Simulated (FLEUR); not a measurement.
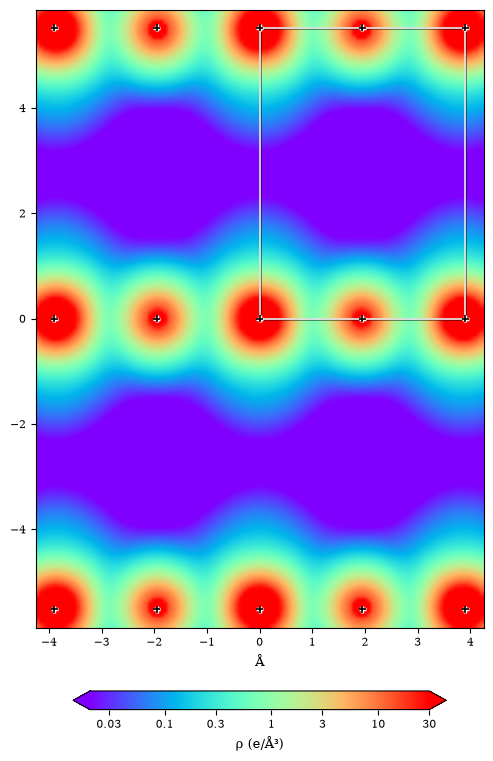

The total electron density on a plane through atoms (crosses mark nuclei in the plane).

Theory: Kohn-Sham DFT of a periodic cell, PBE, all-electron in FLEUR MaX-R8.1 (later development tree).

Candidates:
A. Ag₂O, a = 3.22 Å, b = 3.22 Å, c = 4.99 Å, α = 90.00°, β = 90.00°, γ = 120.00°. Space group P-3m1; a cell that goes back to a database of computed crystals (as listed there, or changed since), not necessarily the ambient phase.
B. TaF₃, a = 3.90 Å, b = 3.90 Å, c = 3.90 Å, α = 90.00°, β = 90.00°, γ = 90.00°. Space group Pm-3m.
C. SnO₂, a = 4.74 Å, b = 4.74 Å, c = 3.19 Å, α = 90.00°, β = 90.00°, γ = 90.00°. Space group P4₂/mnm.

Which candidate gave the map?

Candidate B: TaF₃ on the (101) plane of the conventional cell, which holds Ta and F. Ta–F (1.95 Å): ρ is about 0.8 e/Å³ halfway.

Cost: 3 timed runs behind this (PBE single point; inputs of 3 to 6 atoms) needed 4.4 to 9.8 min of wall time each, on one thread of Arm Neoverse V1. Launch command: `inpgen -f crystal.txt -profile fastHighL; fleur_MPI`. The hosts were shared with other jobs.
